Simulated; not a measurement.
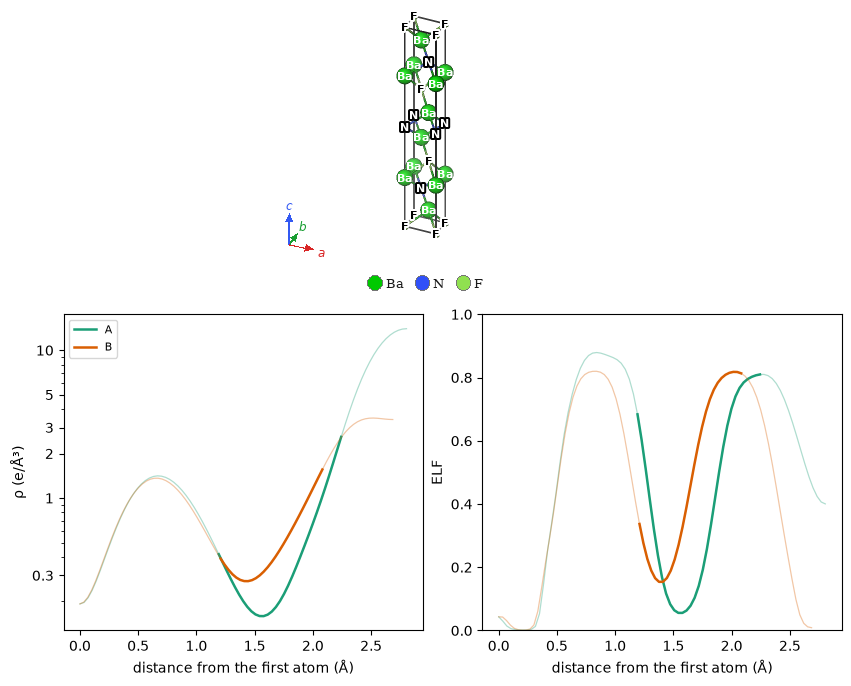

Figure 1: Ba2NF. Valence electron density and ELF along straight lines between neighbouring atoms. Thin, pale parts lie inside the atomic spheres. The structure is drawn too.

Space group R-3m; a cell that goes back to a database of computed crystals (as listed there, or changed since), not necessarily the ambient phase; computed pressure about 7 GPa in this cell.

The calculation used an electronic-structure code, DFT, r2SCAN, PAW with the program's default frozen-core files, scalar-relativistic; relaxation of cell and atoms.

In a PAW calculation such maps are meaningful between the atoms, not at the nuclei.

Which curve belongs to which contact (Ba–F and Ba–N)? The first atom named is at distance zero.

Answer. Curve A: Ba–F (2.80 Å): the density is about 0.2 e/Å³ at the midpoint, with its minimum of 0.16 e/Å³ about 1.6 Å from Ba; the ELF is about 0.15 at the midpoint and 0.05 at its lowest between the atoms; a closed-shell, largely ionic contact. Curve B: Ba–N (2.69 Å): the density is about 0.29 e/Å³ at the midpoint; the ELF is about 0.15 at the midpoint; a largely ionic contact.

Time and hardware: the r2SCAN relaxation behind this (4 atoms in its input) took 54 s (wall time) on one thread of Intel Xeon Platinum 8488C (Sapphire Rapids), with a peak memory of 0.68 GiB. The host was shared, so the time is rough. The program was a development build.
